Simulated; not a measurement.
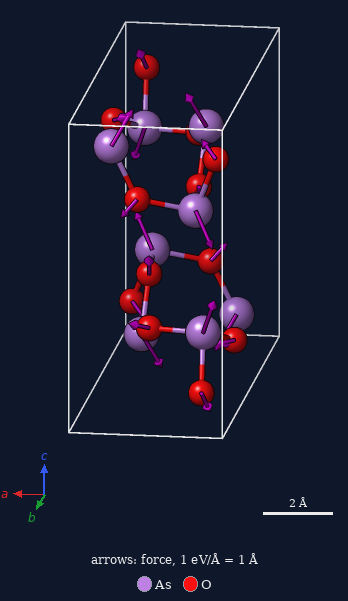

Starting geometry of crystalline As2O3 (set up in P2_1/c) with the computed forces as purple arrows. The picture is a ball-and-stick view of the reduced cell, seen from a free direction. Lengths and directions refer to the drawn axes.

The calculation used DFT, PBE, plane-wave PAW, default files, scalar-relativistic. (plane-wave cutoff 420 eV; k-point mesh 4 × 5 × 3; occupations fermi dirac; smearing width 0.02 eV; no spin polarisation; atoms relaxed in a fixed cell; force threshold 0.02 eV/Å; at most 60 steps)

Is this structure relaxed? If not, where do the atoms go?

It isn't relaxed: the largest force vector, on As atoms, is 1.38 eV/Å. The final displacements follow the starting forces only in part (cosine between the two patterns 0.45). The largest moves, 0.14 Å, are those of O atoms. Largest moves by element: O 0.14 Å, As 0.10 Å. The cell stays as it was. Among the contacts that change: As–O 1.800 → 1.849 Å, As–O 1.790 → 1.834 Å, As–O 1.770 → 1.813 Å. Among the angles between lasting bonds that change: As–O–As 124.0° → 120.5°, As–O–As 123.6° → 120.4°, As–O–As 128.4° → 125.6°. The space group stays P2_1/c (No. 14). Over 4 geometry steps the energy falls by 0.429 eV per cell of the calculation. Largest force component: 1.2 eV/Å at the start, 0.016 eV/Å at the end. Cost: 3.5 min on 1 thread of Intel(R) Xeon(R) Platinum 8488C (Sapphire Rapids), on a shared host, peak memory 1.1 GiB.
